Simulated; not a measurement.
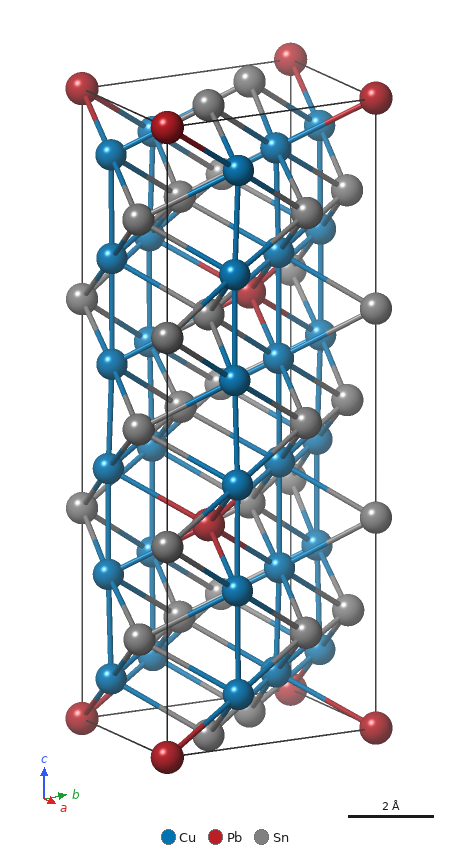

The figure gives a ball-and-stick picture of the atoms, viewed slightly off an axis. Lines trace the edges of the conventional unit cell. Cell: a = 7.169 Å, b = 7.169 Å, c = 15.070 Å, α = 90.00°, β = 90.00°, γ = 120.00°.

Chemical formula Cu6Sn5Pb. It belongs to space group R32 (No. 155) and has a rhombohedral (trigonal R) lattice. Cell content 18 Cu, 15 Sn, 3 Pb; Z = 3. Cu is linked to five Sn, two Cu and one Pb in a distorted cubic arrangement (about 2.7 Å to Sn, 2.5 Å to Cu, 2.8 Å to Pb). Every Pb atom has six Cu at about 2.8 Å as neighbours. Sn bonds to six Cu at about 2.7 Å. The bonds build a three-dimensional framework.

Origin of the cell: a structure as deposited in the Crystallography Open Database, with elements exchanged, so it need not be a known form of the compound. Atoms and cell were optimised with the program, DFT PBEsol, scalar-relativistic, plane waves, PAW.

Time and hardware: the PBEsol cell relaxation behind this (12 atoms in its input) took 8.1 min of wall time on 2 threads of Intel Xeon at 2.5 GHz (Skylake/Cascade Lake), with a peak memory of 1.1 GiB. The host was shared, and the program was a development build.
